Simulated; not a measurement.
```yaml
crystal:
  lattice:
    - [4.26712, 2.46415, 15.08321]
    - [-2.13343, 1.23216, 7.54153]
    - [0.00014, -2.46364, 7.54144]
  atoms:
    - { symbol: Rb, position: [0.99977, 0.00111, 0.00262] }
    - { symbol: La, position: [0.24977, 0.50112, 0.50262] }
    - { symbol: S, position: [0.38326, 0.76806, 0.76960] }
    - { symbol: S, position: [0.11628, 0.23415, 0.23565] }
    - { symbol: Rb, position: [0.49977, 0.00111, 0.00262] }
    - { symbol: La, position: [0.74977, 0.50111, 0.50262] }
    - { symbol: S, position: [0.88326, 0.76806, 0.76959] }
    - { symbol: S, position: [0.61628, 0.23415, 0.23565] }
```

Space group R-3m; a structure from a database of computed crystals, not necessarily the ambient phase; started from the database structure prototype, which need not be the ambient phase; changed on purpose from its base cell (shaken).

All numbers below come from an electronic-structure code, DFT, PBEsol, plane waves, PAW.

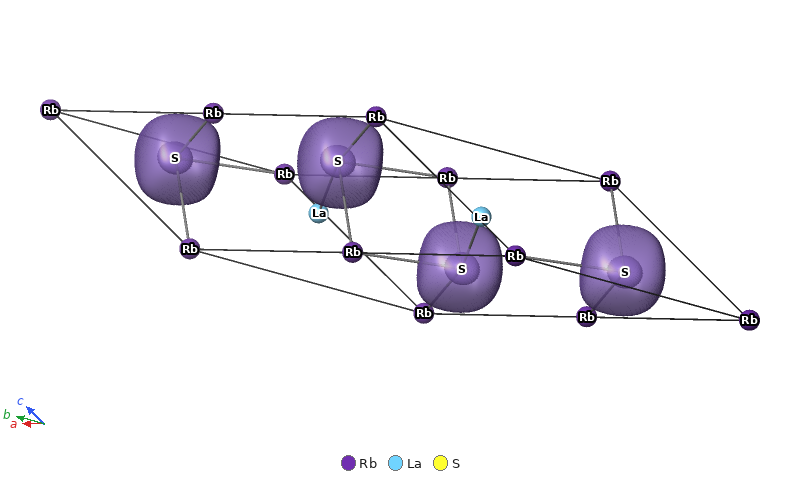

RbLaS2. Isosurface of the ELF at 0.65 (purple), seen at an oblique angle. Core shells and regions of very low density are left out. Sticks mark near contacts.

In a PAW calculation such maps are meaningful between the atoms, not at the nuclei.

> Describe the localisation domains.

The ELF exceeds this value in four regions wrapped around S (the valence shell of each), counted in one cell of 8 atoms. Any copies at cell faces, edges or corners count once.

Values along the shortest contacts:
La–S (2.89 Å): the ELF peaks at about 0.85 in the valence shell of S, 0.8 Å from its nucleus, and drops to about 0.20 between the two atoms; an ionic contact with no shared pair. Rb–S (3.35 Å): the ELF peaks at about 0.85 in the valence shell of S, 0.9 Å from its nucleus, and drops to about 0.05 between the two atoms; an ionic contact with no shared pair.

The PBEsol relaxation behind this (8 atoms in its input) took 4.1 min of wall time on 2 threads of Arm Neoverse V2, with a peak memory of 0.84 GiB. Launch command: `dft run input.yaml --threads 2 --pin off --max-ram 2211MiB --backend cpu --events-out ev --progress --plain --runs-dir out`. The host was shared, and the program was a development build.
